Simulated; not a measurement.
# FeGe (P2_13): relaxation of cell and atoms with PBE

Aim: the relaxation of cell and atoms of FeGe with PBE.

Program: an electronic-structure code. These are calculated values, not measurements. Logs are shortened: lines on timing, memory, paths and dates and some standing lists are left out, and cuts for length are marked.

## Step 1: The structure

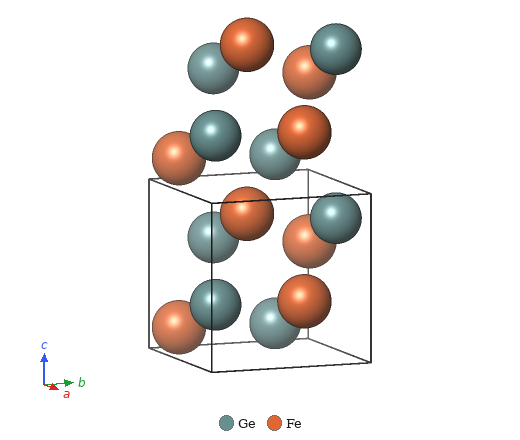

The structure, seen slightly off an axis (germanium teal, iron orange).

## Step 2: Relaxation of cell and atoms, PBE, collinear spin, ferromagnetic start

Contents of input.yaml:

```yaml
crystal:
  lattice:
    - [4.689, 0.0, 0.0]
    - [0.0, 4.689, 0.0]
    - [0.0, 0.0, 4.689]
  atoms:
    - { symbol: Ge, position: [0.158, 0.342, 0.658] }
    - { symbol: Ge, position: [0.342, 0.658, 0.158] }
    - { symbol: Ge, position: [0.658, 0.158, 0.342] }
    - { symbol: Ge, position: [0.842, 0.842, 0.842] }
    - { symbol: Fe, position: [0.865, 0.635, 0.365], spin: 3.0 }
    - { symbol: Fe, position: [0.635, 0.365, 0.865], spin: 3.0 }
    - { symbol: Fe, position: [0.365, 0.865, 0.635], spin: 3.0 }
    - { symbol: Fe, position: [0.135, 0.135, 0.135], spin: 3.0 }
hamiltonian:
  xc: pbe
  pseudopotentials: { kind: paw }
magnetization:
  spin_polarized: true
kpoints:
  mp_grid: { grid: [6, 6, 6] }
scf:
  occupations: { method: fermi_dirac, width: 0.05 }
output:
  forces: true
  stress: true
  eigenvalues: true
relax:
  f_tol: 0.01
  max_steps: 40
  cell: { stress_tol: 0.05 }
```

Potentials or basis: built-in PAW.

The run is started by

```console
$ dft run input.yaml --threads 4 --pin off --max-ram 11264MiB --backend cpu --events-out ev --progress --plain --runs-dir out
```

The log of the run:

```text
Warning: RAYON_NUM_THREADS=4 ignored (pool sized by the plan → 4); use --threads N
Engine: dft, x86_64-unknown-linux-gnu
Pseudopotentials: kind: paw
Pseudopotential: Ge, paw, valence charge 14, recommended cutoff 420 eV (normal), Ge.paw
Pseudopotential: Fe, paw, valence charge 16, recommended cutoff 420 eV (normal), Fe.paw
Functional definition: PBE
  parameter kappa = 0.804
  parameter beta = 0.06672455060314922
  exchange = pbe_x(kappa = kappa, mu = beta*pi^2/3)
  correlation = pbe_c(beta = beta)
Crystal: 8 atoms, lattice volume = 103.096 Å³
Basis set: ecut = 420 eV, 2007 PW (Γ), exchange–correlation on 64×64×64 points (8 copies of the dense FFT grid, shifted against one another)
Bands: 80, of which v1, the nominal top of the filled ones, is band 60 counted from 1 (59 counted from 0)
Symmetry: 12 space group operations
Space group: P213 (ITA 198), of the structure as read, at distance tolerance 4.7e-5 Å
Magnetic group: BNS 198.9 (UNI 1511), of the structure as read, at distance tolerance 4.7e-5 Å
k-points: 24 of 216 (time reversal used)
Non-local potential: Ge, projectors of the file, l = 0: 2, l = 1: 2, l = 2: 3, l = 3: 1
Non-local potential: Fe, projectors of the file, l = 0: 3, l = 1: 2, l = 2: 3, l = 3: 1
PAW form: soft (Blöchl's): semilocal exchange-correlation on the pseudo side does not see the compensation charge
PAW one-centre angular grid: Ge, 590 points (default); XC on 64 Gauss nodes
PAW one-centre angular grid: Fe, 590 points (default); XC on 64 Gauss nodes
Initial density: superposition of atomic densities (chi_scale 0.1, normalization cell)
Starting moments: Σ|m| = 12 μB on 4 of 8 sites
Initial wavefunctions: pseudopotential atomic-orbital guess
Functional: x = pbe(κ = 0.804, μ = 0.2195149727645171), c = pbe(β = 0.06672455060314922)
iter 1 solved again at ethr=1.98e-3 eV; its pass at ethr=3.10e-3 eV (dr2=2.38e0 eV) is discarded
SCF iter   1: F=—  HF=-35097.979169 eV  |F-HF|=—  |Δ(HF+E_count)|=         —  Δρ=4.29e-2 (↑4.29e-2 ↓2.69e-2)  dr2=2.40e0  dr2_m=3.75e-1  M=9.142 μB ∫|m|=10.662 μB  β_m=0.30  ethr=1.98e-3  ⟨swp⟩=1.2  Hψ=16920  notcnv=0
Mixer restart at iter 1: flushing history
preconditioner: auto → Kerker (q_TF=auto, 2.798 Å⁻¹)  [metal: Δε(μ)=0.026 eV  Ē_g=17.860 eV  σ=0.050 eV  W_gap=0.13  n_scr=32 (ndim 8)  ℏωp=34.3 eV  f_vac=0.000  D(μ)=6.73/eV (n_scr^D=80)]
spin=Collinear: Kerker preconditioning applied to the charge; magnetization (m = ρ↑ − ρ↓) channel mixes plain (no charge-response kernel on spin).
SCF iter   2: F=—  HF=-35097.993563 eV  |F-HF|=—  |Δ(HF+E_count)|=   1.44e-2  Δρ=2.35e-2 (↑2.35e-2 ↓2.29e-2)  dr2=7.04e-1  dr2_m=3.48e-1  M=8.687 μB ∫|m|=10.366 μB  β_m=0.43  ethr=1.98e-3  ⟨swp⟩=2.4  Hψ=5197  notcnv=0
SCF iter   3: F=—  HF=-35099.803784 eV  |F-HF|=—  |Δ(HF+E_count)|=    1.81e0  Δρ=2.84e-2 (↑1.83e-2 ↓2.84e-2)  dr2=7.98e-1  dr2_m=4.17e-1  M=8.075 μB ∫|m|=9.890 μB  β_m=0.45  ethr=5.86e-4  ⟨swp⟩=2.0  Hψ=4825  notcnv=0  defer=345
SCF iter   4: F=—  HF=-35101.198481 eV  |F-HF|=—  |Δ(HF+E_count)|=    1.39e0  Δρ=2.55e-2 (↑1.51e-2 ↓2.55e-2)  dr2=6.26e-1  dr2_m=3.33e-1  M=7.571 μB ∫|m|=9.345 μB  β_m=0.18  ethr=5.86e-4  ⟨swp⟩=2.0  Hψ=4698  notcnv=0  defer=439
[... 65 lines left out ...]
SCF converged after 8 iterations
Magnetization: 4.1639 μB (62.0819 up, 57.9181 down)
Absolute magnetization: 5.1998 μB (∫|ρ↑−ρ↓|, with the PAW one-centre terms)
Spin contamination: 0.1123 ħ² per cell (⟨S²⟩ above its minimum at these occupations)
Per-site moments (μB) at R_I (Å): [(-0.05183400597717286, 0.976617131368733), (-0.051834005977173254, 0.976617131368733), (-0.05183400597717309, 0.976617131368733), (-0.051834005977172984, 0.9766171313687335), (1.1453995617029744, 0.976617131368733), (1.1453995617029744, 0.976617131368733), (1.145399561702974, 0.976617131368733), (1.145399561702974, 0.9766171313687335)]
Free energy (F): -35102.608497 eV
Harris-Foulkes:  -35102.608497 eV  (|F-HF|=1.46e-11)
Internal energy: -35102.552415 eV  (E = F + TS)
E sigma→0 (E₀):  -35102.580456 eV
Entropy (-TS):   -0.056082 eV (-7.010 meV/atom)
Fermi energy:    17.109632 eV
--- Per-component energies (eV) ---
  E_band       = -1064.412915
  E_kinetic    = 1870.972440
  E_local      = -16247.429684  (includes V_loc(G=0)·N_el)
  E_nonlocal   = 2548.836989
  E_hartree    = 7045.936086
  E_xc         = -780.941798
  E_vxc        = -875.748780  (∫ρ·V_xc dr)
  E_paw        = -13547.944740  (= ΣΔE_a)
  E_vpaw       = -2452.921076  (= ΣTr[D̂ρ^β])
  E_aug_tail   = 0.004665  (compensation charges beyond the density's cutoff)
  E_ewald      = -15991.986374
  E_smearing   = -0.056082  (= −TS)
  E_closure    = 0.000000  (closes the sum)
  Σ components = -35102.608497   (vs F -35102.608497, Δ=0.00e0)
--- Forces (eV/Å), atoms counted from 1 ---
  atom   1  Ge     0.00522900    -0.00522900     0.00522900
  atom   2  Ge    -0.00522900     0.00522900     0.00522900
  atom   3  Ge     0.00522900     0.00522900    -0.00522900
  atom   4  Ge    -0.00522900    -0.00522900    -0.00522900
  atom   5  Fe     0.00681417    -0.00681417     0.00681417
  atom   6  Fe    -0.00681417     0.00681417     0.00681417
  atom   7  Fe     0.00681417     0.00681417    -0.00681417
  atom   8  Fe    -0.00681417    -0.00681417    -0.00681417
  max |Σ_I F_I| component: 8.33e-17 eV/Å
--- Stress (GPa, compression-positive) ---
        0.034324       0.000000      -0.000000
        0.000000       0.034324      -0.000000
       -0.000000      -0.000000       0.034324
  P = ⅓ Tr σ = 0.0343 GPa (0.343 kbar)
--- Band table (eV; the first three rows and the last of 48) ---
  k-point 0 ↑: bands = ["-70.2458", "-70.2359", "-70.2359", "-70.2359", "-36.3619", "-36.3619", "-36.3619", "-36.3375", "-36.3375", "-36.3375", "-36.3289", "-36.3289", "-36.3047", "-36.3047", "-36.3047", "-36.2899", "-7.5583", "-7.5583", "-7.5583", "-7.5205", "-7.5205", "-7.5205", "-7.4989", "-7.4989", "-7.4989", "-7.4747", "-7.4747", "-7.4718", "-7.4478", "-7.4478", "-7.4478", "-7.4391", "-7.4391", "-7.4217", "-7.4217", "-7.4217", "3.7302", "8.6379", "8.6379", "8.6379", "12.1383", "12.1383", "12.1383", "13.6703", "13.6703", "13.6703", "14.0908", "14.2453", "14.2453", "14.4511", "14.4511", "14.4511", "15.0798", "15.0798", "15.0798", "16.2658", "16.2658", "16.2705", "16.2705", "16.2705", "16.8430", "16.8430", "16.8430", "18.9526", "18.9526", "18.9526", "19.9103", "19.9103", "20.5979", "20.5979", "20.5979", "22.0531", "23.4964", "23.4964", "23.4964", "25.5791", "25.9655", "25.9655", "25.9655", "27.2111"]
  k-point 1 ↑: bands = ["-70.2453", "-70.2376", "-70.2358", "-70.2350", "-36.3685", "-36.3641", "-36.3535", "-36.3428", "-36.3400", "-36.3297", "-36.3276", "-36.3267", "-36.3057", "-36.3051", "-36.3049", "-36.2916", "-7.5601", "-7.5572", "-7.5571", "-7.5240", "-7.5177", "-7.5140", "-7.5035", "-7.5019", "-7.4899", "-7.4805", "-7.4758", "-7.4662", "-7.4569", "-7.4541", "-7.4441", "-7.4438", "-7.4380", "-7.4293", "-7.4153", "-7.4123", "3.9182", "7.6560", "8.7562", "9.3075", "11.5948", "12.2574", "12.8124", "12.9631", "13.2636", "13.9982", "14.2828", "14.3563", "14.4011", "14.4642", "14.5007", "14.5336", "14.9473", "15.0610", "15.2846", "16.0598", "16.1103", "16.2201", "16.2813", "16.4484", "16.6896", "16.7813", "17.3513", "18.3682", "18.6425", "19.0398", "19.1396", "20.1735", "20.8505", "20.8851", "21.0370", "22.6655", "22.7763", "24.1525", "24.4813", "24.6335", "24.8479", "25.5451", "25.6575", "27.4409"]
  k-point 2 ↑: bands = ["-70.2439", "-70.2396", "-70.2354", "-70.2347", "-36.3719", "-36.3684", "-36.3487", "-36.3442", "-36.3405", "-36.3277", "-36.3223", "-36.3221", "-36.3073", "-36.3062", "-36.3049", "-36.2961", "-7.5595", "-7.5550", "-7.5538", "-7.5348", "-7.5127", "-7.5083", "-7.5038", "-7.4936", "-7.4930", "-7.4805", "-7.4784", "-7.4658", "-7.4657", "-7.4557", "-7.4511", "-7.4436", "-7.4404", "-7.4361", "-7.4063", "-7.4045", "4.4715", "6.4731", "9.0837", "9.6570", "11.4670", "12.3804", "12.4449", "12.6770", "13.4983", "13.7693", "14.3573", "14.3770", "14.4740", "14.5498", "14.5871", "14.7414", "14.8915", "15.1664", "15.3414", "15.7218", "16.0416", "16.1275", "16.3440", "16.3636", "16.6272", "16.6615", "17.9490", "18.0549", "18.2512", "18.4001", "19.3757", "20.6186", "21.2183", "21.2501", "21.8643", "22.2379", "22.4899", "23.4758", "23.9684", "24.7768", "25.6721", "26.2530", "26.5527", "27.8103"]
  k-point 23 ↓: bands = ["-68.9110", "-68.9110", "-68.9110", "-68.9110", "-35.0781", "-35.0781", "-35.0781", "-35.0781", "-35.0326", "-35.0326", "-35.0326", "-35.0326", "-34.9928", "-34.9928", "-34.9928", "-34.9928", "-7.5506", "-7.5506", "-7.5506", "-7.5506", "-7.5475", "-7.5475", "-7.5475", "-7.5475", "-7.4812", "-7.4812", "-7.4812", "-7.4812", "-7.4726", "-7.4726", "-7.4726", "-7.4726", "-7.4397", "-7.4397", "-7.4397", "-7.4397", "7.3963", "7.3963", "7.3963", "7.3963", "10.8123", "10.8123", "10.8123", "10.8123", "15.1654", "15.1654", "15.1654", "15.1654", "15.3077", "15.3077", "15.3077", "15.3077", "16.8429", "16.8429", "16.8429", "16.8429", "16.9485", "16.9485", "16.9485", "16.9485", "17.9433", "17.9433", "17.9433", "17.9433", "21.5438", "21.5438", "21.5438", "21.5438", "22.7230", "22.7230", "22.7230", "22.7230", "25.5051", "25.5051", "25.5051", "25.5051", "27.1472", "27.1472", "27.1472", "27.1472"]
--- Relaxed structure (3 steps of the walk, 3 accepted, 1 SCFs on fresh bases) ---
  F+E_penalty+E_count = -35102.60849739 eV   max|allowed force component| = 6.814e-3 eV/Å   (the final SCF, on the basis selected at the relaxed cell)
  cell:  # Å, volume = 101.3772 Å³
    - [4.662799333817843, -1.2839532962581572e-34, 0.0]
    - [6.419766481290786e-35, 4.662799333817843, 6.419766481290786e-35]
    - [0.0, 6.419766481290786e-35, 4.662799333817843]
  atoms:
    - { symbol: Ge, position: [0.1582720838869118, 0.34172791611308817, 0.6582720838869118] }
    - { symbol: Ge, position: [0.34172791611308817, 0.6582720838869118, 0.1582720838869118] }
    - { symbol: Ge, position: [0.6582720838869118, 0.1582720838869118, 0.34172791611308817] }
    - { symbol: Ge, position: [0.8417279161130881, 0.8417279161130881, 0.8417279161130881] }
    - { symbol: Fe, position: [0.8651199686282013, 0.6348800313717987, 0.3651199686282012] }
    - { symbol: Fe, position: [0.6348800313717987, 0.3651199686282012, 0.8651199686282013] }
    - { symbol: Fe, position: [0.3651199686282012, 0.8651199686282013, 0.6348800313717987] }
    - { symbol: Fe, position: [0.13488003137179874, 0.13488003137179874, 0.13488003137179874] }
```

It took 2.1 min on 4 threads of Intel Xeon at 2.50GHz (Skylake/Cascade Lake), shared host; peak memory 0.72 GiB.

What came out:

```
Free energy                  : -35102.6085 eV
Relaxed volume               : 12.67 Å³/atom
Relaxed cell                 : a = 4.663 Å, b = 4.663 Å, c = 4.663 Å, α = 90.00°, β = 90.00°, γ = 90.00°
Space group after relaxing   : P2_13 (No. 198)
Energy gained by relaxing    : 1.9 meV/atom
Ionic steps                  : 4
Pressure after relaxing      : 0.0 GPa
Largest force after relaxing : 0.012 eV/Å
Band gap on the k mesh       : none (metal or under the smearing width)
Net moment                   : 4.16 μB per cell
Absolute moment              : 5.20 μB per cell
Site moments                 : Ge -0.05; Fe +1.15 μB
```

Forces on the atoms (eV/Å):
```
Ge   0.005 -0.005  0.005
Ge  -0.005  0.005  0.005
Ge   0.005  0.005 -0.005
Ge  -0.005 -0.005 -0.005
Fe   0.007 -0.007  0.007
Fe  -0.007  0.007  0.007
Fe   0.007  0.007 -0.007
Fe  -0.007 -0.007 -0.007
```

The path:
| step | energy change (eV) | largest force (eV/Å) | volume (Å³) |
| --- | --- | --- | --- |
| 1 | 0.0000 | 0.0761 | 103.10 |
| 2 | -0.0147 | 0.0365 | 101.77 |
| 3 | -0.0160 | 0.0119 | 101.38 |
| 4 | -0.0153 | 0.0118 | 101.38 |

Final structure:
```
Ge Fe
1.0
     4.66280    0.00000    0.00000
     0.00000    4.66280    0.00000
     0.00000    0.00000    4.66280
Ge Fe
4 4
Cartesian
  0.7380 1.5934 3.0694
  1.5934 3.0694 0.7380
  3.0694 0.7380 1.5934
  3.9248 3.9248 3.9248
  4.0339 2.9603 1.7025
  2.9603 1.7025 4.0339
  1.7025 4.0339 2.9603
  0.6289 0.6289 0.6289
```

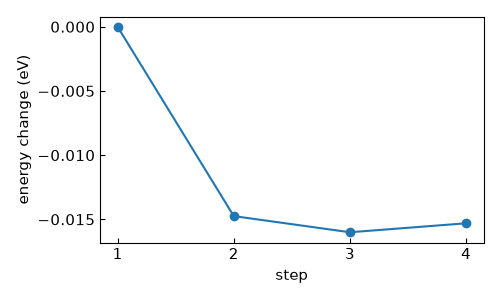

Energy along the run.

Caveat: the plane-wave basis is chosen anew once the cell has moved, so the energies of steps on either side of that aren't comparable. Zero-point motion and thermal expansion aren't in these numbers.
